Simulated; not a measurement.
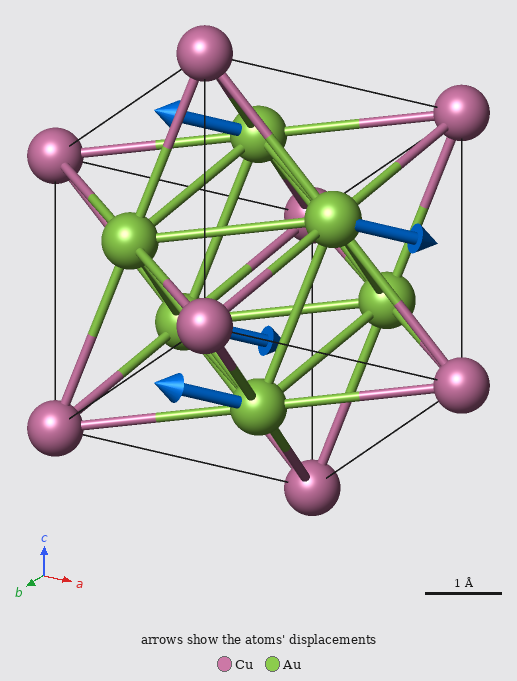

One vibrational mode of solid CuAu₃ at 0.98 times its rest volume at the zone centre. The blue arrows give the relative displacements of the atoms. A ball-and-stick model of the cell of the calculation, seen from a free direction.

The calculation used DFT LDA, scalar-relativistic, plane waves, PAW. (plane-wave cutoff 420 eV; k-point mesh 10 × 10 × 10; occupations fermi dirac; smearing width 0.15 eV; no spin polarisation)

The frequencies depend somewhat on the k-mesh and the smearing.

Give the symmetry, activity and frequency of this mode.

Answer. This is the T₂u mode (triply degenerate; one member of the set is drawn) at 95 cm⁻¹, the lowest optical level, silent by symmetry (neither infrared- nor Raman-active). The Cu atoms stay at rest; atoms of one kind move against one another, with no net shift of their sublattice.

Run time: a run of the LDA phonon calculation behind this took 4.6 min of wall time on one thread of Arm Neoverse V1, with a peak memory of 1.7 GiB. The host was shared, so the time is rough. The program was a development build.
